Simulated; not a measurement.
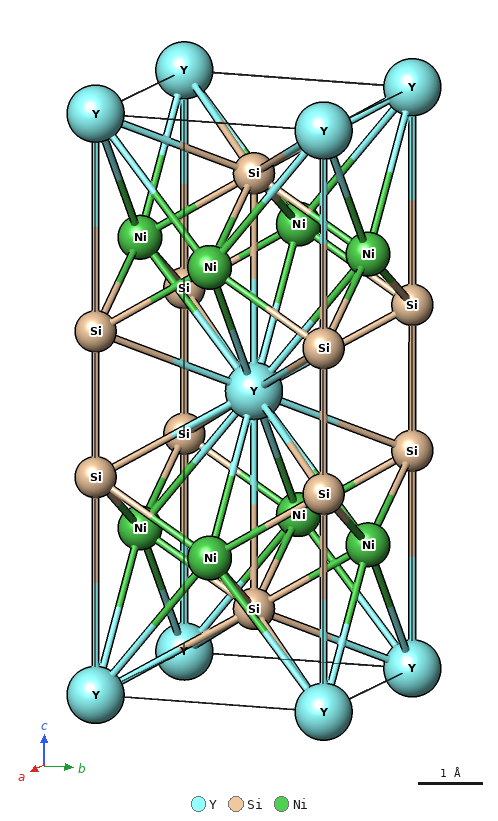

The crystal in a ball-and-stick representation, seen slightly off an axis. The frame is the conventional unit cell; atoms at its boundary are shown with their periodic copies.

Lattice: a = 3.88 Å, b = 3.88 Å, c = 9.39 Å, α = 90.00°, β = 90.00°, γ = 90.00°.

The bonds drawn are Ni–Si up to 2.86 Å, Ni–Y up to 3.43 Å, Si–Si up to 2.58 Å, Si–Y up to 3.76 Å (cut-off distances).

The composition is YSi₂Ni₂.

Q: Which Bravais lattice does it have?

A: Body-centred tetragonal.

Q: What space-group symmetry does the structure have?

A: I4/mmm (No. 139), with Y on 2a, Si on 4e and Ni on 4d.

Q: To which structure type does it belong?

A: ThCr₂Si₂ type.

Q: What lies around Y?

A: Each Y has ten Si and eight Ni (about 3.0 to 3.5 Å to Si, 3.0 Å to Ni).

Origin of the cell: a structure based on an entry of the Crystallography Open Database. It was relaxed at fixed volume with DFT PBE, scalar-relativistic, plane waves, PAW.

At this level of theory the cell isn't at rest (compressed, at 10 GPa), so its distances can differ from those at equilibrium, the more so the softer the solid.

Cost: the PBE fixed-volume relaxation behind this (5 atoms in its input) needed 88 s on one thread (processor not recorded). The program was a development build.
